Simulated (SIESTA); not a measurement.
# A series of single points on BaTiO$_{3}$

System: BaTiO$_{3}$ (Amm2, 5 atoms in the cell).
Method: Kohn-Sham DFT of a periodic cell, PBEsol, PseudoDojo 0.4 standard, converted to PSML, no spin polarisation (SIESTA 5.4.2).

The 7 runs differ only in the geometry, by an even scaling of the cell at fixed fractional positions. The structure derives from an entry of the Crystallography Open Database.

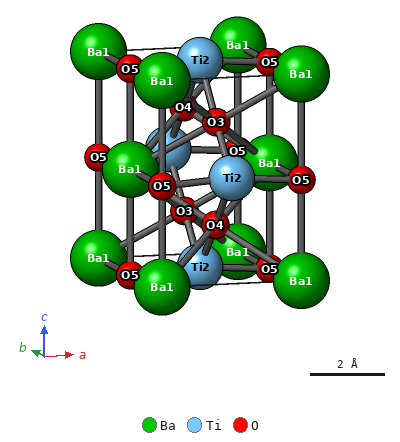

Figure 1. The structure of run 4 (ball-and-stick view of the cell 2 times as large as that of the calculation, set on its symmetry axes, seen slightly off an axis; atoms are numbered from 1 in the order of the input). An atom can appear more than once, as a periodic image.

### Input of run 4
```
SystemName                      Barioperovskite
SystemLabel                     BaTiO3
NumberOfSpecies                 3
NumberOfAtoms                   5
%block ChemicalSpeciesLabel
  1  56 Ba
  2  22 Ti
  3   8 O
%endblock ChemicalSpeciesLabel

LatticeConstant                 1.0 Ang
%block LatticeVectors
     3.9855000000     0.0000000000     0.0000000000
     0.0000000000     2.8369000000     2.8451500000
     0.0000000000    -2.8369000000     2.8451500000
%endblock LatticeVectors
AtomicCoordinatesFormat         Fractional
%block AtomicCoordinatesAndAtomicSpecies
     0.0000000000     0.0000000000     0.0000000000  1  Ba
     0.5000000000     0.5124000000     0.5124000000  2  Ti
     0.5000000000     0.9918400000     0.5052400000  3  O
     0.5000000000     0.5052400000     0.9918400000  3  O
     0.0000000000     0.4874000000     0.4874000000  3  O
%endblock AtomicCoordinatesAndAtomicSpecies

%block kgrid.MonkhorstPack
    7   0   0  0.0
    0   7   0  0.0
    0   0   7  0.0
%endblock kgrid.MonkhorstPack
XC.Functional                   GGA
XC.Authors                      PBEsol
PAO.BasisSize                   DZP
PAO.EnergyShift                 0.003 Ry
Mesh.Cutoff                     800 Ry
OccupationFunction              FD
ElectronicTemperature           0.05 eV
MaxSCFIterations                120
SCF.MustConverge                false
SCF.Mixer.Method                Pulay
SCF.Mixer.Weight                0.25
SCF.Mixer.History               8
SCF.DM.Tolerance                5.0e-05
SCF.H.Tolerance                 1.0e-03 eV
WriteForces                     true
Charge.Mulliken                 end
Charge.Hirshfeld                end
Charge.Voronoi                  end
SaveRho                         true
SaveElectrostaticPotential      true
%block PAO.Basis
  Ba 5
  n=5 0 2
    4.395 0.000
  n=6 0 2
    9.500 0.000
  n=5 1 2
    5.243 0.000
  n=6 1 1
    9.500
  n=5 2 1
    7.000
  Ti 5
  n=3 0 2
    3.151 0.000
  n=4 0 2
    8.703 0.000
  n=3 1 2
    3.568 0.000
  n=4 1 1
    8.703
  n=3 2 2
    6.267 0.000
%endblock PAO.Basis
```

Command:
```bash
siesta < BaTiO3.fdf > BaTiO3.out 2>&1
```

Lattice vectors (Å) and fractional positions of run 4:
```
   3.985500    0.000000    0.000000
   0.000000    2.836900    2.845150
   0.000000   -2.836900    2.845150
Ba  0.000000  0.000000  0.000000
Ti  0.500000  0.512400  0.512400
O   0.500000  0.991840  0.505240
O   0.500000  0.505240  0.991840
O   0.000000  0.487400  0.487400
```

Run 6 has the same physical settings and fractional positions; its lattice vectors (Å) are:
```
   4.037947    0.000000    0.000000
   0.000000    2.874232    2.882590
   0.000000   -2.874232    2.882590
```

### Results, with one run withheld

| run | volume per atom (Å³) | free energy per atom, from the lowest run given (meV) | pressure (GPa) | gap on the mesh (eV) |
| --- | --- | --- | --- | --- |
| 1 | 12.095 | 19.03 | 10.35 | 1.95 |
| 2 | 12.353 | 6.09 | 5.86 | 1.91 |
| 3 | 12.610 | 0.00 | 1.82 | 1.87 |
| 4 | 12.867 | 0.01 | −1.76 | 1.83 |
| 5 | 13.125 | 5.47 | −4.99 | 1.79 |
| 6 | 13.382 | ? | ? | ? |
| 7 | 13.639 | 30.53 | −10.41 | 1.71 |

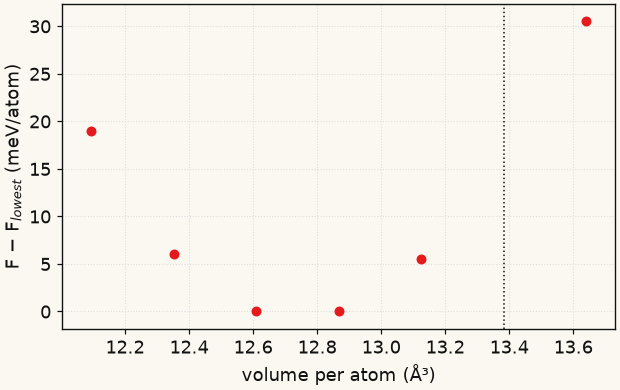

Figure 2. Free energy per atom of the runs given; the dotted line marks run 6.

Fit the runs given and predict run 6.

A cubic polynomial in V^(−2/3) (the Birch–Murnaghan form), fitted to the 6 runs given, misses them by at most 0.01 meV per atom. With x = V^(−2/3) − 0.18309 Å⁻², it reads F = −0.6841 − 244.27 x + 4.7232e+05 x² + 5.8608e+05 x³ (meV per atom). At run 6 it gives 15.82 meV per atom, and the run itself gives 15.84. The slope of the fit gives a pressure −dF/dV of −7.86 GPa there, and the run prints −7.83 GPa. The fit has its minimum at 12.737 Å³ per atom, where V d²F/dV² gives 178 GPa. Cell shape and fractional positions are held, so this is the stiffness under even scaling; the relaxed bulk modulus wasn't computed. The gap on the mesh goes, without turning, from 1.95 eV in run 1 to 1.71 eV in run 7; run 6 has 1.75 eV. These are gaps of this functional on this mesh, which can miss the band edges; they aren't the measured gap.

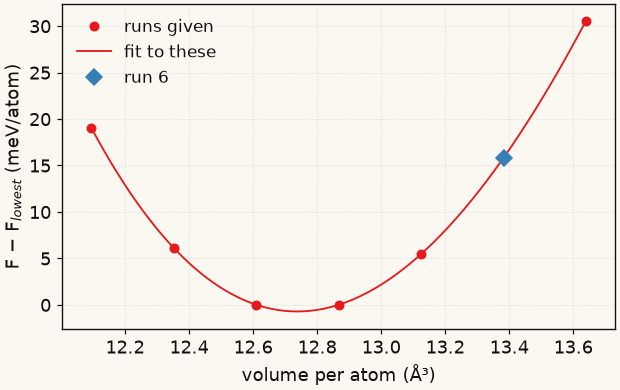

Figure 3. The fit and the withheld run.

### Some lines of the output (run 6)
```
[...]
outcell: Cell volume (Ang**3)        :     66.9107
stepf: Fermi-Dirac step function
siesta: Etot    =     -3718.032955
siesta: FreeEng =     -3718.032955
        iscf     Eharris(eV)        E_KS(eV)     FreeEng(eV)     dDmax    Ef(eV) dHmax(eV)
siesta: E_KS(eV) =            -3732.1495
siesta: E_KS - E_eggbox =     -3732.1495
siesta: Etot    =     -3732.149473
siesta: FreeEng =     -3732.149473
siesta:         Fermi =      -8.083475
siesta: Cell volume =         66.910665 Ang**3
    Orbital volume contribution        =           4.469982 eV
```

Notes: Points of doubt noted for this run: mulliken charges of long orbitals. With a small basis of atomic orbitals these values can differ much from converged plane-wave results.

Cost: 7 timed runs behind this (PBEsol single point; inputs of 5 atoms) took 4.6 to 6.4 min of wall time each (median 5.8 min), on one thread of Intel Xeon at 2.5 GHz (Skylake/Cascade Lake). The hosts were shared with other jobs, which can slow a run.
